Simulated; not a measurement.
CdTe. A set of calculations on one system.

Space group P3_121. No gap opens at this level; semilocal functionals can close small gaps. This isn't the usual form at ambient conditions. The cell comes from a database of computed structures, not from a measurement.

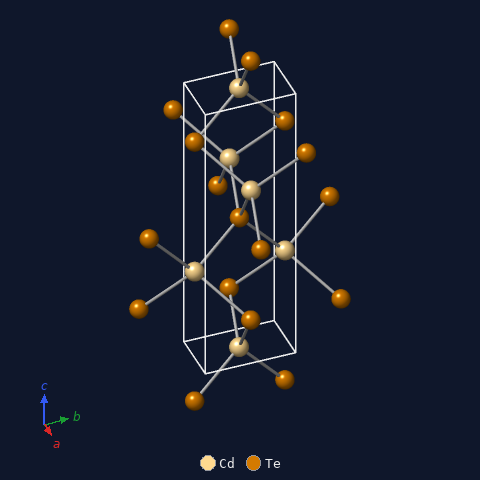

The conventional cell.

Input

```
crystal:
  lattice:
    - [4.6240263021, 0.0, 0.0]
    - [-2.312013151, 4.0045242454, 0.0]
    - [0.0, 0.0, 10.50007221]
  atoms:
    - { symbol: Cd, position: [0.50611659, 0.0, 0.33333333] }
    - { symbol: Cd, position: [0.0, 0.50611659, 0.66666667] }
    - { symbol: Cd, position: [0.49388341, 0.49388341, 0.0] }
    - { symbol: Te, position: [0.50264254, 0.0, 0.83333333] }
    - { symbol: Te, position: [0.0, 0.50264254, 0.16666667] }
    - { symbol: Te, position: [0.49735746, 0.49735746, 0.5] }
basis:
  ecutwfc: 500
  fft_grid_basis: typed
kpoints:
  mp_grid: { grid: [6, 6, 4] }
hamiltonian:
  xc: pbe
  pseudopotentials: { kind: paw }
scf:
  occupations: { method: gaussian, width: 0.05 }
output:
  forces: true
  stress: true
  eigenvalues: true
  bader: true
  write_density: true
  volumetric_format: npy
  elf: true
```

Command:

```sh
dft run input.yaml --threads 2 --pin off --max-ram 4096MiB --backend cpu --events-out ev --progress --plain --runs-dir out
```

The picture shows the conventional cell (a = 4.62 Å, b = 4.62 Å, c = 10.50 Å, α = 90.00°, β = 90.00°, γ = 120.00°).

Level of theory: DFT PBE, scalar-relativistic, plane waves, PAW.

Core electrons are frozen (PAW), so the maps are meaningful between the atoms, not at the nuclei.

### 1. Bonding charge

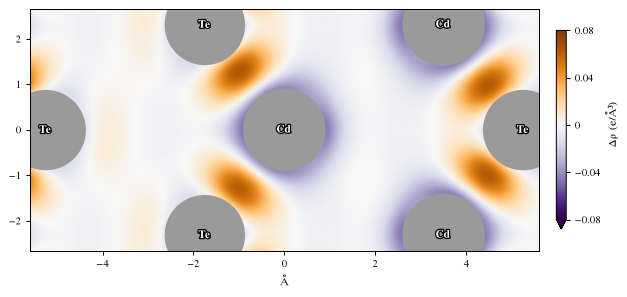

Bonding charge density, ρ(crystal) − Σ ρ(neutral atoms): a map on the (11̄0) plane of the conventional cell, with grey discs over the atomic cores. Cores are masked to 0.9 Å (Cd) and 0.9 Å (Te).

Describe the bonding charge.

Answer. Cd–Te (2.89 Å): Δρ is +0.06 e/Å³ at the midpoint. Over the whole cell, outside the masked cores, the largest gain, 0.07 e/Å³, lies 1.2 Å from a tellurium nucleus and 1.7 Å from a cadmium one, and the largest loss lies at the edge of the masked core of Cd. In all about 0.18 e an atom is rearranged against the free atoms. Bader charges: Cd +0.53 and Te −0.53 e.

### 2. One group of states

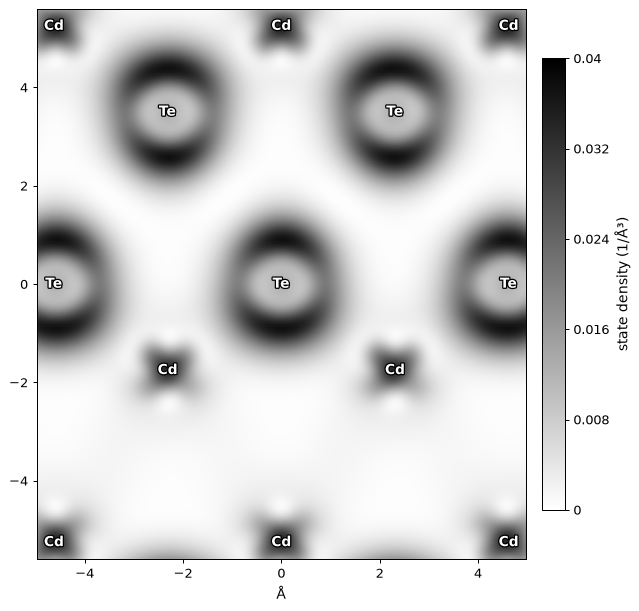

Density of the Kohn–Sham states from −0.25 to +0.25 eV about the Fermi level (the states at the Fermi level), scaled to one electron a cell: a map on the (010) plane of the conventional cell.

Which atoms and orbitals make up these states?

Answer. Löwdin projections on the PAW files' atomic orbitals give Te 5p (85 %). In space (atomic cells sized by Bader volumes) the density divides as Te about 80 % and Cd about 20 %.

### 3. Change of volume

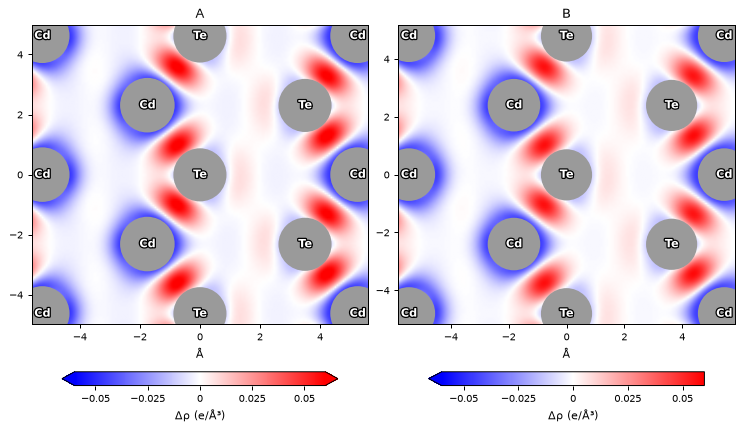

CdTe: deformation density on the (11̄0) plane of the conventional cell at two volumes, with the same fractional coordinates and one colour scale. Grey discs cover the cores.

Which panel is the larger cell, by how much, and what changes?

Answer. B is the larger cell: B has 112 % of the volume of A.
- From A to B, Cd–Te goes from 2.89 to 3.00 Å, and Δρ at its midpoint from +0.06 to +0.05 e/Å³.
- The pressure is −0.2 GPa in A and −3.5 GPa in B.
- Bader charges in A: Cd +0.53 and Te −0.53 e; in B: Cd +0.55 and Te −0.55 e.
- The rearranged charge is 0.18 e an atom in A and 0.19 e in B.

### 4. Moving an atom

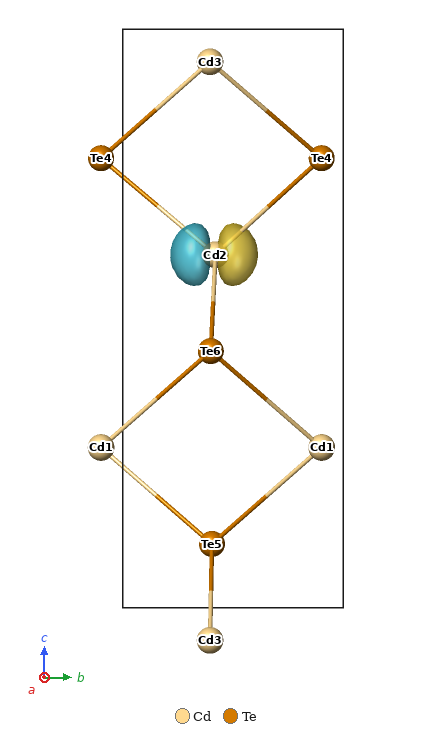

CdTe: one atom of the 6-atom cell (and its periodic copies) was moved a little. Density after less density before, yellow at +0.6 and cyan at −0.6 e/Å³, seen along the a axis; cell a = 4.62 Å, b = 4.62 Å, c = 10.50 Å, α = 90.00°, β = 90.00°, γ = 120.00°. The lobes lie largely inside the PAW sphere, where the density is a smoothed one.

Which atom moved, and which way?

Answer. Cd2 moved towards the yellow lobe, to the right in the picture. In the run the shift was 0.05 Å along [1 2 0] in the axes of the cell drawn.

How much does the computed force on the atom change?

Answer. The force on it changes by 0.09 eV/Å along the move, against it: a stiffness of about 1.8 eV/Å² for this sublattice shift.

### 5. Putting it together

Charge passes from Cd (Pauling electronegativity 1.69) to Te (2.10), the direction that the scale predicts; the Bader charges fall short of whole formal charges, as they usually do. The two pressures give a mean stiffness −ΔP/Δln V of about 29 GPa over this range, with the atoms held at their fractional positions.

Run times: 62 s (base cell), 55 s (state densities), 61 s (scaled cell) and 110 s (moved atom), on 2 threads of Arm Neoverse N1 (shared host).
